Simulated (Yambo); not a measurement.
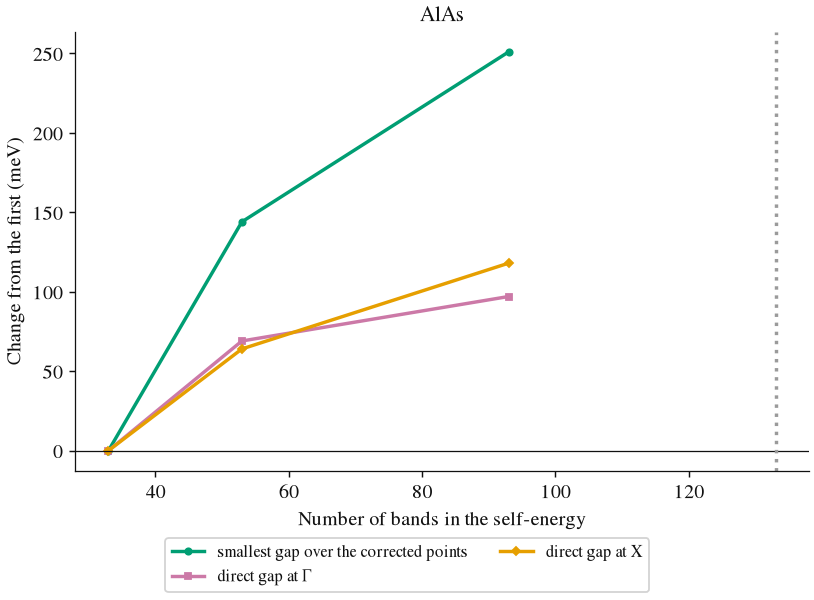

G0W0 gaps of zincblende AlAs, space group F-43m, 2 atoms in the primitive cell (cubic a = 5.661 Å) as the number of bands in the self-energy is raised, all else fixed. Method: LDA, PseudoDojo 0.4.1 SR LDA stringent, no spin polarisation, no spin-orbit coupling, 4×4×4 k mesh, 1361 eV cutoff, fixed occupations (Yambo).

| number of bands in the self-energy | smallest gap over the corrected points (eV) | direct gap at Γ (eV) | direct gap at X (eV) |
| --- | --- | --- | --- |
| 33 | 1.585 | 2.589 | 4.133 |
| 53 | 1.729 | 2.658 | 4.197 |
| 93 | 1.836 | 2.686 | 4.251 |

Q: Estimate the values at 133 (dotted line), and the limit.

A: Lines in 1/N (N being the number of bands in the self-energy) through the last three points give 1.876 eV for the smallest gap over the corrected points, 2.707 eV for the direct gap at Γ and 4.268 eV for the direct gap at X. The run gives 1.870, 2.693 and 4.269 eV. The same form through the last three runs, this one included, points to 1.97, 2.72 and 4.32 eV in the limit of this setting.

The k mesh is coarse (spacing up to 0.48 Å⁻¹), so the values aren't converged. Spin-orbit coupling is left out, which matters for As. The settings that aren't varied aren't converged either.

Cost: 4 timed runs behind this (inputs of 2 atoms) took 77 s to 4.9 min of wall time each, on one thread of Intel Xeon 6975P-C (Granite Rapids). The hosts were shared with other jobs. The ground-state runs before Yambo's aren't counted.
